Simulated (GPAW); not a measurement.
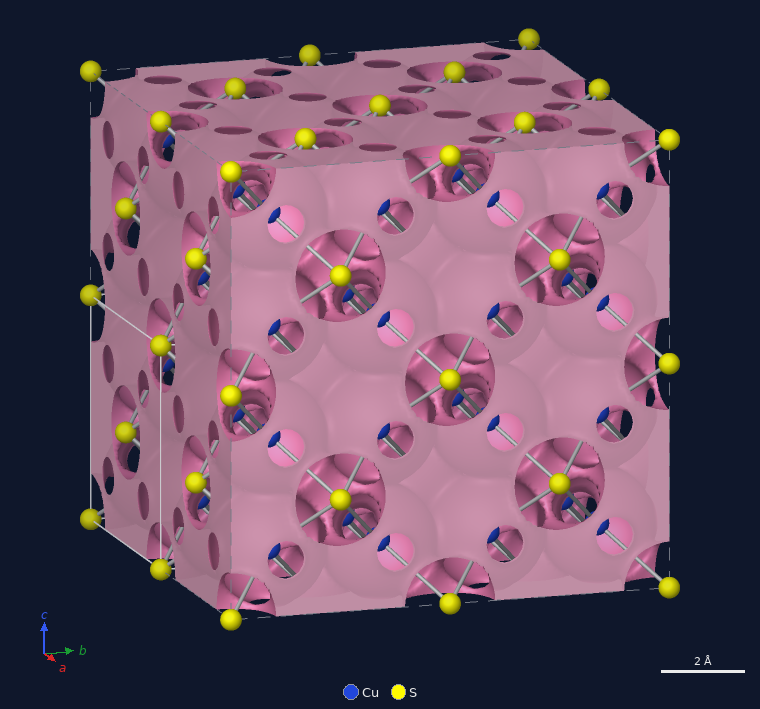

The pink surface encloses the points that the centre of a probe sphere of radius 0.10 Å can occupy in Cu$_{2}$S (Fm-3m), computed on a grid of about 0.15 Å (2×2×2 cells shown, view slightly off an axis; pale faces close the region where the box cuts it).

Hard-sphere model; covalent radii (Cordero): Cu 1.32 Å, S 1.05 Å.

Source of the atomic positions: a cell listed in the Materials Project, as set up for an electronic-structure calculation.

```yaml
crystal:
  lattice:
    - [5.55296, 0.00000, 0.00000]
    - [0.00000, 5.55296, 0.00000]
    - [0.00000, 0.00000, 5.55296]
  atoms:
    - { symbol: Cu, position: [0.25000, 0.75000, 0.75000] }
    - { symbol: Cu, position: [0.25000, 0.25000, 0.75000] }
    - { symbol: S, position: [0.00000, 0.00000, 0.00000] }
    - { symbol: Cu, position: [0.25000, 0.25000, 0.25000] }
    - { symbol: Cu, position: [0.25000, 0.75000, 0.25000] }
    - { symbol: S, position: [0.00000, 0.50000, 0.50000] }
    - { symbol: Cu, position: [0.75000, 0.75000, 0.25000] }
    - { symbol: Cu, position: [0.75000, 0.25000, 0.25000] }
    - { symbol: S, position: [0.50000, 0.00000, 0.50000] }
    - { symbol: Cu, position: [0.75000, 0.25000, 0.75000] }
    - { symbol: Cu, position: [0.75000, 0.75000, 0.75000] }
    - { symbol: S, position: [0.50000, 0.50000, 0.00000] }
```

Is the space open to the probe made of pockets or channels?

Answer. Where they connect, they form a three-dimensional network.

What share of the cell can the probe's centre reach?

Answer. About 30 % of the volume (52 Å³ of 171.2 Å³).

Give the largest included and the largest free sphere.

Answer. The largest sphere that fits anywhere has a diameter of 2.17 Å; the largest that can travel through the crystal, about 0.5 Å.

How does the connectivity change as the probe shrinks?

Answer. Below a radius of about 0.23 Å the space forms a three-dimensional network. These are grid estimates, good to about 0.05 Å.

Time and hardware: a run of the PBE single point behind this (3 atoms in its input) took 17 s of wall time on one thread of Intel Xeon 6975P-C (Granite Rapids). The host was shared with other jobs.
